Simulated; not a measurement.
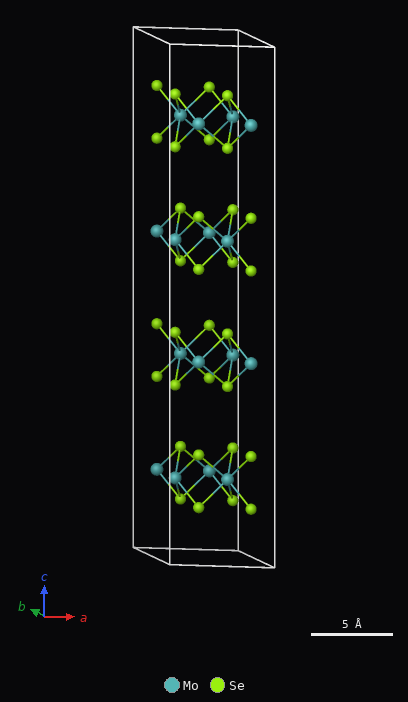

*The structure (ball-and-stick view of the 2 × 2 repeat of the cell, with the vacuum cut short, seen slightly off an axis).*

Near neighbours in the crystal (not all of them lie inside the picture): Mo has 6 Se at 2.54 Å; Se has 3 Mo at 2.54 Å.

# Single-point calculation, with input and output: MoSe2

The run: single-point calculation of MoSe2 (P-3m1, 12 atoms in the cell). Method and program: DFT, PBE, plane waves, PAW, no spin polarisation.

The structure derives from a Materials Project entry. Some settings of this run were made unusual or wrong on purpose.

Input file
```yaml
crystal:
  lattice:
    - [3.3208911707, 0.0, 0.0]
    - [-1.6604455853, 2.875976117, 0.0]
    - [0.0, 0.0, 38.7663810433]
  atoms:
    - { symbol: Mo, position: [0.6666666667, 0.3333333333, 0.9027233745] }
    - { symbol: Mo, position: [0.6666666667, 0.3333333333, 0.2922562649] }
    - { symbol: Mo, position: [0.3333333333, 0.6666666667, 0.7077437351] }
    - { symbol: Mo, position: [0.3333333333, 0.6666666667, 0.0972766255] }
    - { symbol: Se, position: [0.3333333333, 0.6666666667, 0.9457726957] }
    - { symbol: Se, position: [0.3333333333, 0.6666666667, 0.3353011682] }
    - { symbol: Se, position: [0.6666666667, 0.3333333333, 0.7507950605] }
    - { symbol: Se, position: [0.6666666667, 0.3333333333, 0.1403258629] }
    - { symbol: Se, position: [0.3333333333, 0.6666666667, 0.8596741371] }
    - { symbol: Se, position: [0.3333333333, 0.6666666667, 0.2492049395] }
    - { symbol: Se, position: [0.6666666667, 0.3333333333, 0.6646988318] }
    - { symbol: Se, position: [0.6666666667, 0.3333333333, 0.0542273043] }
basis:
  ecutwfc: 30
kpoints:
  mp_grid: { grid: [12, 12, 1] }
hamiltonian:
  xc: pbe
scf:
  occupations: { method: gaussian, width: 0.02 }
  max_iter: 50
output:
  forces: true
  eigenvalues: true
  stress: true
```

Run on 2 threads of Intel Xeon @ 2.70GHz, 189 GiB of memory available, shared host.

Run as:
```bash
dft run input.yaml --threads 2 --pin off --max-ram 5120MiB --backend cpu --events-out ev --progress --plain --runs-dir out
```

Log
```
Warning: basis.ecutwfc = 30 eV is below the records' recommended 420 eV, and the density's cutoff is lower with it unless basis.ecutrho_ratio is high enough to keep the records' density cutoff: compare with a run at a higher cutoff
Engine: dft, x86_64-unknown-linux-gnu
Pseudopotentials: kind: paw
Pseudopotential: Mo, paw, valence charge 14, recommended cutoff 420 eV (normal), Mo.paw
Pseudopotential: Se, paw, valence charge 16, recommended cutoff 420 eV (normal), Se.paw
Functional definition: PBE
  parameter kappa = 0.804
  parameter beta = 0.06672455060314922
  exchange = pbe_x(kappa = kappa, mu = beta*pi^2/3)
  correlation = pbe_c(beta = beta)
Crystal: 12 atoms, lattice volume = 370.250 Å³
Basis set: ecut = 30 eV, 161 PW (Γ), exchange–correlation on 16×16×144 points (8 copies of the dense FFT grid, shifted against one another)
Bands: 111, of which v1, the nominal top of the filled ones, is band 92 counted from 1 (91 counted from 0)
Symmetry: 12 space group operations
Space group: P-3m1 (ITA 164), of the structure as read, at distance tolerance 7.2e-5 Å
k-points: 19 of 144
Non-local potential: Mo, projectors of the file, l = 0: 3, l = 1: 2, l = 2: 2, l = 3: 1
Non-local potential: Se, projectors of the file, l = 0: 2, l = 1: 2, l = 2: 3, l = 3: 1
PAW form: soft (Blöchl's): semilocal exchange-correlation on the pseudo side does not see the compensation charge
PAW one-centre angular grid: Mo, 590 points (default); XC on 64 Gauss nodes
PAW one-centre angular grid: Se, 590 points (default); XC on 64 Gauss nodes
Initial density: superposition of atomic densities (neutral atoms: chi_scale 0, normalization atom), corrected by the library's trained network
Initial wavefunctions: pseudopotential atomic-orbital guess
Functional: x = pbe(κ = 0.804, μ = 0.2195149727645171), c = pbe(β = 0.06672455060314922)
SCF iter   1: F=—  HF=-56818.817797 eV  |F-HF|=—  |Δ(HF+E_count)|=         —  Δρ=1.64e0  dr2=2.28e4  ethr=1.77e-3  ⟨swp⟩=1.0  Hψ=2657  notcnv=0
preconditioner: auto → LDOS  [metal: Δε(μ)=0.010 eV  Ē_g=14.289 eV  σ=0.020 eV  W_gap=0.27  n_scr=106 (ndim 8)  ℏωp=25.6 eV  f_vac=0.404  D(μ)=16.12/eV (n_scr^D=160)  β→1.0]
SCF iter   2: F=—  HF=-45256.225602 eV  |F-HF|=—  |Δ(HF+E_count)|=    1.16e4  Δρ=3.56e-1  dr2=5.90e3  ethr=1.77e-3  ⟨swp⟩=3.4  Hψ=5529  notcnv=0  defer=134
SCF iter   3: F=—  HF=-43892.606179 eV  |F-HF|=—  |Δ(HF+E_count)|=    1.36e3  Δρ=1.02e-1  dr2=1.36e3  ethr=1.77e-3  ⟨swp⟩=6.2  Hψ=8096  notcnv=0  defer=95
SCF iter   4: F=—  HF=-43615.993487 eV  |F-HF|=—  |Δ(HF+E_count)|=    2.77e2  Δρ=4.76e-2  dr2=1.30e2  ethr=1.77e-3  ⟨swp⟩=7.1  Hψ=7276  notcnv=0  defer=118
SCF iter   5: F=—  HF=-43581.675250 eV  |F-HF|=—  |Δ(HF+E_count)|=    3.43e1  Δρ=2.66e-2  dr2=5.54e1  ethr=1.77e-3  ⟨swp⟩=5.4  Hψ=5063  notcnv=0  defer=112
SCF iter   6: F=—  HF=-43565.859536 eV  |F-HF|=—  |Δ(HF+E_count)|=    1.58e1  Δρ=8.77e-3  dr2=1.58e1  ethr=1.77e-3  ⟨swp⟩=5.5  Hψ=5426  notcnv=0  defer=100
SCF iter   7: F=—  HF=-43563.989163 eV  |F-HF|=—  |Δ(HF+E_count)|=    1.87e0  Δρ=5.56e-3  dr2=4.45e0  ethr=1.77e-3  ⟨swp⟩=5.2  Hψ=4472  notcnv=0  defer=102
SCF iter   8: F=—  HF=-43563.623446 eV  |F-HF|=—  |Δ(HF+E_count)|=   3.66e-1  Δρ=4.25e-3  dr2=1.31e0  ethr=1.77e-3  ⟨swp⟩=3.7  Hψ=2984  notcnv=0  defer=103
SCF iter   9: F=—  HF=-43563.477512 eV  |F-HF|=—  |Δ(HF+E_count)|=   1.46e-1  Δρ=2.78e-3  dr2=1.58e-1  ethr=7.14e-4  ⟨swp⟩=4.5  Hψ=3068  notcnv=0  defer=111
SCF iter  10: F=—  HF=-43563.423026 eV  |F-HF|=—  |Δ(HF+E_count)|=   5.45e-2  Δρ=4.21e-4  dr2=2.57e-3  ethr=8.60e-5  ⟨swp⟩=4.4  Hψ=4296  notcnv=0  defer=118
SCF iter  11: F=—  HF=-43563.422141 eV  |F-HF|=—  |Δ(HF+E_count)|=   8.85e-4  Δρ=1.58e-4  dr2=3.27e-4  ethr=1.40e-6  ⟨swp⟩=4.6  Hψ=4583  notcnv=0  defer=115
SCF iter  12: F=—  HF=-43563.422002 eV  |F-HF|=—  |Δ(HF+E_count)|=   1.40e-4  Δρ=5.38e-5  dr2=1.53e-4  ethr=1.78e-7  ⟨swp⟩=3.0  Hψ=3611  notcnv=0  defer=114
SCF iter  13: F=—  HF=-43563.421997 eV  |F-HF|=—  |Δ(HF+E_count)|=   4.68e-6  Δρ=1.46e-5  dr2=9.05e-6  ethr=8.31e-8  ⟨swp⟩=1.9  Hψ=2100  notcnv=0  defer=114
SCF iter  14: F=—  HF=-43559.890811 eV  |F-HF|=—  |Δ(HF+E_count)|=    3.53e0  Δρ=2.68e-5  dr2=1.10e-5  ethr=4.92e-9  ⟨swp⟩=7.2  Hψ=8673  notcnv=0  defer=114
SCF iter  15: F=—  HF=-43559.890809 eV  |F-HF|=—  |Δ(HF+E_count)|=   1.52e-6  Δρ=7.27e-6  dr2=4.97e-7  ethr=4.92e-9  ⟨swp⟩=3.3  Hψ=2495  notcnv=0  defer=114
SCF iter  16: F=—  HF=-43559.890809 eV  |F-HF|=—  |Δ(HF+E_count)|=   4.52e-8  Δρ=6.81e-6  dr2=1.13e-6  ethr=5.43e-11  ⟨swp⟩=15.1  Hψ=12314  notcnv=0
SCF iter  17: F=-43559.890809 eV  HF=-43559.890809 eV  |F-HF|=1.25e-8  |Δ(HF+E_count)|=   9.80e-8  Δρ=7.88e-7  dr2=1.41e-8  ethr=5.43e-11  ⟨swp⟩=4.1  Hψ=7790  notcnv=0
SCF 1 converged in 17 iterations: F = -43559.890809 eV  dr2 = 1.41e-8
  greatest PAW one-centre occupation: 0.933 electrons in one spin orbital (limit 2), on the Se atom at site 8 (counted from 0), in its partial waves of l = 0
```

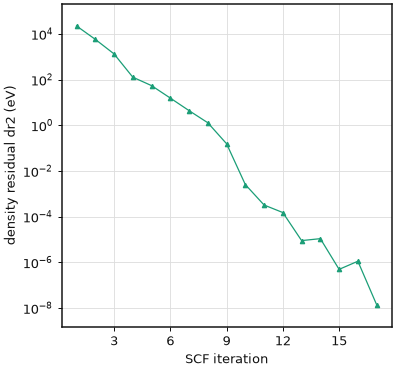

*Convergence of the self-consistent field: density residual dr2 against the SCF iteration.*

The residual comes down, with one marked jump up, by a factor of about 2.5, at step 16.

```
SCF converged after 17 iterations
Free energy (F): -43559.890809 eV
Harris-Foulkes:  -43559.890809 eV  (|F-HF|=1.25e-8)
Internal energy: -43559.889844 eV  (E = F + TS)
E sigma→0 (E₀):  -43559.890327 eV
Entropy (-TS):   -0.000965 eV (-0.080 meV/atom)
Fermi energy:    63.565107 eV
--- Per-component energies (eV) ---
  E_band       = -5980.203054
  E_kinetic    = 3399.557594
  E_local      = -111036.009896  (includes V_loc(G=0)·N_el)
  E_nonlocal   = -227.882670
  E_hartree    = 52257.897551
  E_xc         = -2293.892130
  E_vxc        = -2676.651820  (∫ρ·V_xc dr)
  E_paw        = -26717.322589  (= ΣΔE_a)
  E_vpaw       = -13.579806  (= ΣTr[D̂ρ^β])
  E_aug_tail   = 58.604014  (compensation charges beyond the density's cutoff)
  E_ewald      = 40999.158281
  E_smearing   = -0.000965  (= −TS)
  E_closure    = 0.000000  (closes the sum)
  Σ components = -43559.890809   (vs F -43559.890809, Δ=0.00e0)
--- Forces (eV/Å), atoms counted from 1 ---
  atom   1  Mo     0.00000000     0.00000000     1.06563688
  atom   2  Mo    -0.00000000    -0.00000000    -9.22024163
  atom   3  Mo     0.00000000     0.00000000     9.22024163
  atom   4  Mo    -0.00000000    -0.00000000    -1.06563688
  atom   5  Se     0.00000000     0.00000000   838.82798977
  atom   6  Se     0.00000000     0.00000000   851.29493524
  atom   7  Se     0.00000000     0.00000000   858.95986580
  atom   8  Se     0.00000000     0.00000000   837.46910189
  atom   9  Se    -0.00000000    -0.00000000  -837.46910189
  atom  10  Se    -0.00000000    -0.00000000  -858.95986580
  atom  11  Se    -0.00000000    -0.00000000  -851.29493524
  atom  12  Se    -0.00000000    -0.00000000  -838.82798977
  max |Σ_I F_I| component: 1.14e-13 eV/Å
--- Stress (GPa, compression-positive) ---
    -1462.802125       0.000000      -0.000000
        0.000000   -1462.802125      -0.000000
       -0.000000      -0.000000   -2904.229485
  P = ⅓ Tr σ = -1943.2779 GPa (-19432.779 kbar)
--- Band table (eV; the first three rows and the last of 19) ---
  k-point 0: bands = ["-145.4267", "-144.1435", "-142.0534", "-140.8634", "-119.3795", "-119.0628", "-116.0355", "-115.7500", "-109.7264", "-108.7321", "-105.6083", "-105.3130", "-100.6868", "-100.6868", "-100.1256", "-100.1256", "-96.8827", "-96.8827", "-96.6380", "-96.6380", "-84.1909", "-83.2609", "-81.9533", "-76.0264", "-71.0222", "-71.0222", "-70.3671", "-70.3671", "-68.2335", "-67.5775", "-67.5775", "-67.2242", "-67.2242", "-66.0210", "-66.0210", "-65.2778", "-64.2050", "-63.4861", "-63.4861", "-63.3161", "-61.4989", "-61.4989", "-60.7390", "-60.7390", "-48.1867", "-47.2948", "-44.3974", "-44.0519", "-36.6761", "-36.6761", "-34.4283", "-34.4283", "-33.9403", "-33.9403", "-33.1440", "-33.1440", "-27.1058", "-25.0771", "-24.8431", "-24.2771", "-20.5162", "-19.4029", "-17.5980", "-14.4385", "-10.2575", "-9.6682", "-9.5143", "-9.5143", "-9.0376", "-8.5459", "-2.0510", "-2.0510", "1.4371", "1.4371", "2.4514", "2.4514", "14.3786", "14.3786", "20.0876", "20.0876", "20.4618", "20.4618", "21.3215", "21.3215", "23.8103", "24.8158", "25.2617", "26.8628", "28.0216", "28.6026", "29.3508", "35.2813", "44.1229", "45.1613", "45.6656", "51.5204", "53.9144", "53.9144", "60.5961", "60.5961", "61.4390", "63.4157", "63.4637", "63.9632", "63.9632", "64.0111", "64.4446", "64.4446", "65.2310", "65.9319", "66.7119"]
  k-point 1: bands = ["-147.1469", "-145.4708", "-143.4914", "-141.0754", "-121.8140", "-119.4497", "-117.8129", "-117.1758", "-111.4808", "-110.3211", "-108.1777", "-106.3029", "-101.9818", "-101.5002", "-101.0984", "-100.7890", "-97.8952", "-97.8656", "-96.9807", "-96.4157", "-85.4508", "-84.1244", "-82.8140", "-77.7656", "-74.2592", "-73.6306", "-73.0712", "-71.4710", "-71.3299", "-70.8027", "-70.5186", "-69.7572", "-69.7152", "-69.2789", "-67.3216", "-67.0802", "-66.6966", "-66.5851", "-64.9960", "-64.0278", "-63.0807", "-62.5455", "-62.2969", "-59.1956", "-49.0529", "-47.9890", "-45.4426", "-44.7428", "-40.8430", "-39.6961", "-39.0088", "-38.4260", "-37.4647", "-35.7226", "-34.8585", "-33.5188", "-32.0009", "-31.2885", "-28.1562", "-26.0485", "-25.6906", "-24.5809", "-23.9771", "-22.8727", "-20.6711", "-20.2534", "-19.0489", "-17.1789", "-13.8573", "-10.4183", "-7.6847", "-7.3203", "-4.1409", "-3.2440", "0.3877", "2.6093", "4.9844", "8.7260", "10.6532", "12.7972", "14.3514", "14.4662", "19.3353", "20.3903", "22.0669", "22.5325", "24.0729", "27.2980", "28.2209", "28.6019", "29.7092", "30.8968", "31.8648", "34.2984", "35.1319", "36.7438", "38.9541", "44.1396", "46.5988", "47.9320", "51.3518", "56.2323", "57.6982", "58.7536", "59.2821", "62.1599", "63.2960", "63.5896", "63.7581", "65.4063", "65.8332"]
  k-point 2: bands = ["-145.6304", "-145.0796", "-142.0191", "-137.2316", "-118.8395", "-118.1716", "-115.5113", "-111.8355", "-110.6015", "-110.1408", "-107.9758", "-106.4195", "-101.1899", "-100.1760", "-99.9823", "-99.3167", "-97.3251", "-96.6151", "-94.4967", "-94.2416", "-85.7630", "-83.5538", "-82.1116", "-77.0675", "-72.1356", "-71.1365", "-70.7585", "-70.0185", "-69.5807", "-69.2126", "-69.1346", "-68.4295", "-68.1027", "-66.4793", "-66.1386", "-65.9283", "-65.0149", "-64.6025", "-63.2960", "-62.5605", "-61.6562", "-59.4367", "-58.7787", "-49.9973", "-46.7950", "-45.9308", "-43.6169", "-42.2222", "-39.9186", "-38.7535", "-36.5958", "-36.5339", "-34.8604", "-34.3031", "-32.3636", "-30.8735", "-29.2969", "-27.3947", "-26.7862", "-26.0387", "-23.1574", "-20.6379", "-19.1223", "-17.7143", "-15.2343", "-14.3910", "-13.0940", "-10.4878", "-9.3653", "-3.5786", "-1.1518", "0.2656", "0.6848", "3.0171", "3.6069", "5.3054", "10.2076", "12.6017", "16.9497", "17.6693", "19.4299", "21.7757", "22.2939", "24.4092", "26.3936", "27.5049", "28.2800", "29.2703", "31.5614", "32.1628", "34.7018", "38.8531", "39.9190", "43.9983", "46.6877", "48.0612", "50.0044", "52.3120", "56.3018", "56.9891", "59.9353", "60.8288", "61.5049", "62.7948", "63.3264", "63.3808", "63.9654", "64.3517", "64.9600", "65.0721", "67.3853"]
  k-point 18: bands = ["-138.7249", "-138.7249", "-135.1142", "-135.1142", "-111.3676", "-111.3676", "-108.4366", "-108.4366", "-107.6778", "-107.6778", "-104.0702", "-104.0702", "-99.4125", "-97.8373", "-95.5895", "-95.5895", "-95.4541", "-92.8999", "-92.0369", "-92.0369", "-84.3081", "-84.3081", "-80.9410", "-80.9410", "-68.7983", "-68.7983", "-65.5307", "-65.5307", "-63.1932", "-61.5850", "-60.1883", "-59.6634", "-56.8711", "-56.8711", "-54.6799", "-54.6083", "-52.5498", "-52.5498", "-51.9691", "-51.0094", "-46.9662", "-46.9662", "-45.6608", "-45.6608", "-32.7872", "-32.7872", "-32.3495", "-32.1301", "-30.5524", "-30.5524", "-30.4234", "-30.0002", "-27.9910", "-27.9910", "-20.6021", "-20.6021", "-15.7353", "-12.3233", "-12.0592", "0.3717", "0.5855", "0.5855", "4.5115", "4.5115", "6.0093", "6.0093", "10.0841", "10.5132", "11.0708", "15.1226", "15.1598", "15.1598", "27.3979", "27.3979", "30.1014", "30.1014", "40.5828", "40.5828", "42.0908", "42.0908", "46.2108", "47.7137", "47.9365", "48.1428", "58.7407", "59.6651", "59.8199", "60.3111", "60.3111", "61.2341", "61.2341", "62.4310", "62.4310", "64.5099", "64.5099", "65.0585", "65.0585", "65.8124", "65.8124", "67.8480", "67.9803", "68.6163", "70.8164", "70.8164", "74.7360", "79.3546", "80.9321", "80.9321", "89.6085", "89.6085", "91.2566"]
```

What the run reported

| quantity | value |
| --- | --- |
| outcome | converged |
| space group (tolerance 0.01 Å) | P-3m1 (164) |
| electrons treated | 184 |
| free energy | −43559.8908 eV |
| Fermi energy | 63.565 eV |
| gap on the k-point mesh | none (metallic) |
| pressure | −1943.28 GPa |
| largest force (length of the vector) | 858.960 eV/Å |
| wall time | 5.3 s (CPU time 10 s) |
| peak memory | 0.36 GiB |

This input holds a deliberate fault: a cutoff far too low (`basis.ecutwfc`). The plane-wave basis is far from complete, so energies, forces and above all the stress are wrong. The program still converged, but the numbers can't be taken as results for the intended system. The program warns: the cutoff is below the recommended one.
